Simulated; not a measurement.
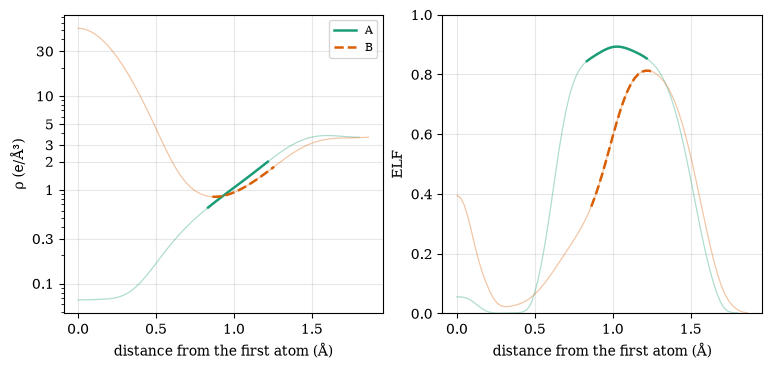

The picture shows: Al3GaN4. Valence electron density and ELF along straight lines between neighbouring atoms. Thin, pale parts lie inside the atomic spheres.

Space group P-42m; a cell that goes back to a database of computed crystals (as listed there, or changed since), not necessarily the ambient phase; computed pressure about 45 GPa in this cell.

All numbers below come from DFT PBE, scalar-relativistic, plane waves, PAW.

Core electrons are frozen (PAW), and the valence fields are smoothed inside the atomic spheres.

Input file:

```
crystal:
  lattice:
    - [4.0220220249, 0.0, 0.0]
    - [0.0, 4.0220220249, 0.0]
    - [0.0, 0.0, 4.5408628661]
  atoms:
    - { symbol: Al, position: [0.5, 0.5, 0.0] }
    - { symbol: Al, position: [0.5, 0.0, 0.5] }
    - { symbol: Al, position: [0.0, 0.5, 0.5] }
    - { symbol: Ga, position: [0.0, 0.0, 0.0] }
    - { symbol: "N", position: [0.7440500565, 0.7440500565, 0.2559499435] }
    - { symbol: "N", position: [0.7440500565, 0.2559499435, 0.7440500565] }
    - { symbol: "N", position: [0.2559499435, 0.7440500565, 0.7440500565] }
    - { symbol: "N", position: [0.2559499435, 0.2559499435, 0.2559499435] }
basis:
  ecutwfc: 520.0
kpoints:
  mp_grid: { grid: [6, 6, 6] }
hamiltonian:
  xc: pbe
scf:
  occupations: { method: gaussian, width: 0.05 }
output:
  forces: true
  stress: true
  eigenvalues: true
  write_density: true
  write_potential: true
  elf: true
  volumetric_format: npy
```

Command:

```sh
dft run input.yaml --threads 2 --pin off --max-ram 4096MiB --backend cpu --events-out ev --progress --plain --runs-dir out
```

Below, planes, directions and counts refer to the conventional cell (a = 4.02 Å, b = 4.02 Å, c = 4.54 Å, α = 90.00°, β = 90.00°, γ = 90.00°).

Question: Which curve belongs to which contact (Al–N and Ga–N)? The first atom named is at distance zero.

Answer: Curve A: Al–N (1.80 Å): ρ at the midpoint is about 0.79 e/Å³; the ELF peaks at about 0.90 between the atoms: a shared but strongly polarised pair. Curve B: Ga–N (1.86 Å): the density is about 0.86 e/Å³ at the midpoint; the ELF peaks at about 0.80 in the valence shell of N, 0.7 Å from its nucleus, and is about 0.45 at the midpoint.

Time and hardware: the PBE single point behind this (8 atoms in its input) took 13 s of wall time on 2 threads of Intel Xeon at 2.5 GHz (Skylake/Cascade Lake), with a peak memory of 0.41 GiB. The host was shared, and the program was a development build.
